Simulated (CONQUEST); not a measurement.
# Mg: 7 runs along one coordinate

System: Mg (Fm-3m, 2 atoms in the cell).
Method: Kohn-Sham DFT of a periodic cell, PBE, PseudoDojo NC PBE, no spin polarisation (CONQUEST 1.3).

The 7 runs differ only in the geometry, by an even scaling of the cell at fixed fractional positions. The structure derives from a Materials Project entry.

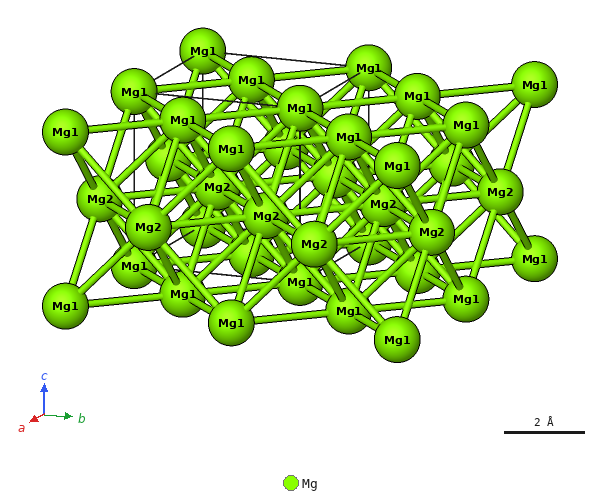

Figure 1. The structure of run 4 (ball-and-stick view of the cell 2 times as large as that of the calculation, set on its symmetry axes, repeated 2 × 2 × 1, seen slightly off an axis; atoms are numbered from 1 in the order of the input).

**Input of run 4**
```
IO.Title Mg
IO.Coordinates coords.dat
IO.FractionalAtomicCoords T
IO.Iprint 2
IO.Iprint_init 1
General.NumberOfSpecies 1
General.PseudopotentialType hamann
AtomMove.TypeOfRun static
AtomMove.FullStress T
Grid.PointsAlongX 32
Grid.PointsAlongY 32
Grid.PointsAlongZ 48
DM.SolutionMethod diagon
Diag.MPMesh T
Diag.GammaCentred T
Diag.MPMeshX 8
Diag.MPMeshY 8
Diag.MPMeshZ 6
Diag.kT 0.00183747
minE.SCTolerance 1e-6
SC.MaxIters 100
IO.AtomChargeOutput T
%block ChemicalSpeciesLabel
1 24.310 Mg
%endblock
```

Command:
```bash
Conquest
```

Lattice vectors (Å) and fractional positions of run 4:
```
   3.173857    0.000000    0.000000
   0.000000    3.173857    0.000000
   0.000000    0.000000    4.488512
Mg  0.000000  0.000000  0.000000
Mg  0.500000  0.500000  0.500000
```

Run 5 has the same physical settings and fractional positions; its lattice vectors (Å) are:
```
   3.194877    0.000000    0.000000
   0.000000    3.194877    0.000000
   0.000000    0.000000    4.518238
```

**Results, with one run withheld**

| run | volume per atom (Å³) | free energy per atom, from the lowest run given (meV) | pressure (GPa) |
| --- | --- | --- | --- |
| 1 | 21.251 | 19.37 | 3.58 |
| 2 | 21.703 | 10.63 | 2.62 |
| 3 | 22.155 | 4.56 | 1.68 |
| 4 | 22.607 | 1.05 | 0.83 |
| 5 | 23.059 | ? | ? |
| 6 | 23.512 | 0.00 | −0.53 |
| 7 | 23.964 | 2.25 | −1.03 |

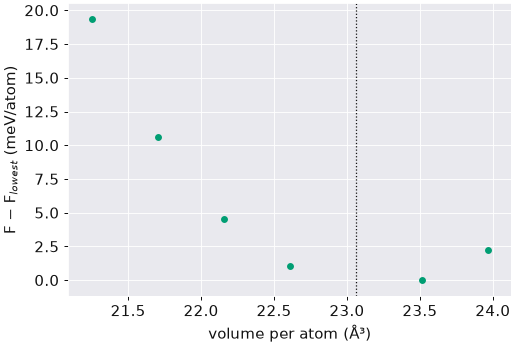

Figure 2. Free energy per atom of the runs given; the dotted line marks run 5.

Estimate the energy of run 5 from the others.

A cubic polynomial in V^(−2/3) (the Birch–Murnaghan form), fitted to the 6 runs given, misses them by at most 0.05 meV per atom. With x = V^(−2/3) − 0.12548 Å⁻², it reads F = 1.6611 + 1792.6 x + 3.7451e+05 x² + 1.2488e+06 x³ (meV per atom). At run 5 it gives −0.45 meV per atom, and the run itself gives −0.52. The slope of the fit gives a pressure −dF/dV of 0.16 GPa there, and the run prints 0.21 GPa. The fit has its minimum at 23.165 Å³ per atom, where V d²F/dV² gives 34 GPa: the bulk modulus at this level, since symmetry fixes the shape and the positions.

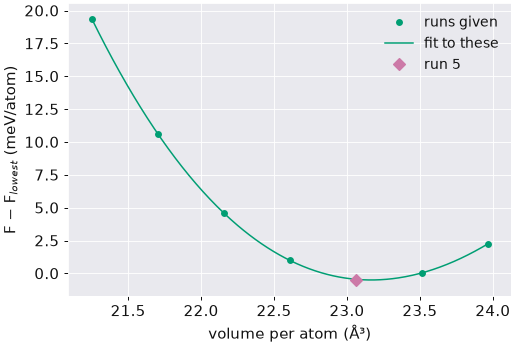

Figure 3. The fit and the withheld run.

**Some lines of the output (run 5)**
```
[...]
      Using Fermi-Dirac smearing
          Free Energy (E-TS)               :      -118.768888533306523 Ha
          DFT Total Energy                 :      -118.765425032734115 Ha
          Free Energy (E-TS)               :      -118.766603839241625 Ha
          DFT Total Energy                 :      -118.765774778758228 Ha
          Free Energy (E-TS)               :      -118.766042703013071 Ha
          DFT Total Energy                 :      -118.765850743511663 Ha
          Free Energy (E-TS)               :      -118.766041547136709 Ha
          DFT Total Energy                 :      -118.765850651142998 Ha
          Free Energy (E-TS)               :      -118.766041830866996 Ha
          DFT Total Energy                 :      -118.765850943031424 Ha
      | Free Energy as E-TS      =      -118.766041830866996 Ha
      |* DFT total energy        =      -118.765850943031424 Ha
    force: Average pressure:      0.20723580 GPa
```

Notes: With a small basis of atomic orbitals these values can differ much from converged plane-wave results.

Run times: 7 timed runs behind this (PBE equation of state) took 29 to 34 s of wall time each (median 30 s), on one thread of Intel Xeon Platinum 8259CL (Skylake/Cascade Lake). The hosts were shared with other jobs, which can slow a run.
